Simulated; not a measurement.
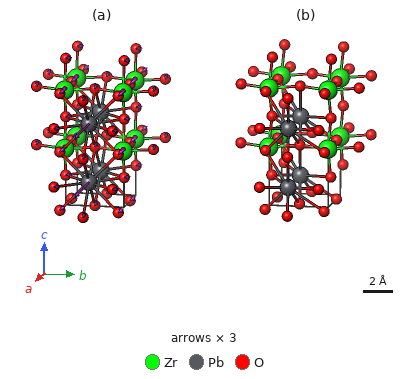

The structure of crystalline ZrPbO3 (set up in P1) before (left) and after (right) a relaxation, at one scale. The purple arrows give the displacements (the part carried along by the change of the cell is left out), 3 times their true length.

Style: ball-and-stick. Shown: the cell of the calculation, reduced to other axes, repeated 2 × 1 × 2 with one cell outlined, slightly off an axis. Lengths and directions refer to the drawn axes.

Level of theory: DFT r2SCAN, scalar-relativistic, plane waves, PAW. Settings: plane-wave cutoff 500 eV; k-point mesh 6 × 6 × 6; occupations gaussian; smearing width 0.05 eV; no spin polarisation; cell and atoms relaxed; force threshold 0.01 eV/Å; at most 80 steps.

> Summarise the run.

The Pb atom moves most relative to the cell: 0.52 Å along [1 −1 −1]. Largest moves by element: Pb 0.52 Å, Zr 0.18 Å, O 0.18 Å. Cell: a = b = c 4.160 → 4.193 Å (+0.8 %), α 90.0° → 89.4°, β 90.0° → 90.6°, γ 90.0° → 90.6°. Volume +2.4 %. Some distances before and after: O–Pb 2.941 → 3.579 Å, O–Pb 2.941 → 2.410 Å, O–Zr 1.816 → 2.033 Å, O–Zr 2.352 → 2.193 Å. Bond angles that change, for instance: O–Zr–O 172.5° → 165.6°, Zr–O–Zr 172.5° → 165.6°, O–Zr–O 82.9° → 89.7°. Within 0.06 Å the space group is Pm at the start and R3m at the end; at a tighter tolerance it can be lower. The energy falls by 0.893 eV per cell of the calculation in 6 accepted moves (7 points after the start). Largest force component: 4.9 eV/Å at the start, 0.0016 eV/Å at the end. Pressure: 5.40 GPa at the start and 0.00 GPa at the end. At 1 point the geometry stayed and the basis and grid were re-selected for the new cell (energy shift of 0.7 meV per cell of the calculation at most each time). The run took 3.3 min on 2 threads of Oxide Virtual Turin-like Processor (Zen 5), on a shared host, peak memory 0.68 GiB.
